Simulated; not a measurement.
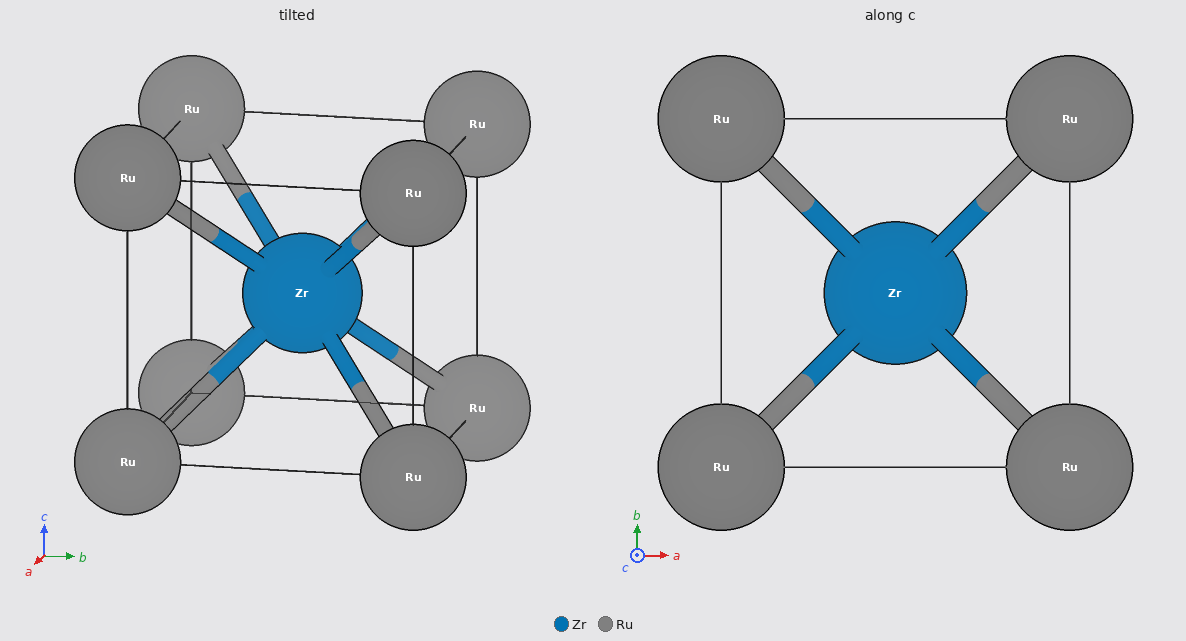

A ball-and-stick rendering, viewed slightly off an axis and along the c axis. One conventional unit cell is framed, with atoms on its boundary repeated.

Formula?

ZrRu. The cell holds 1 Zr, 1 Ru, counting shared atoms by their share.

Which Bravais lattice does it have?

Primitive cubic.

Is the bonded network molecular, chain-like, layered or three-dimensional?

The bonds build a three-dimensional framework.

The initial geometry was a structure as deposited in the Crystallography Open Database. Earlier steps of the study may have refined or changed the cell and positions. The program was used for an electronic-structure calculation on it.

The PBE single point behind this (4 atoms in its input) needed 3.6 s of wall time on one thread of Intel Xeon 6975P-C (Granite Rapids), with a peak memory of 0.42 GiB. The host was shared with other jobs. The program was a development build.
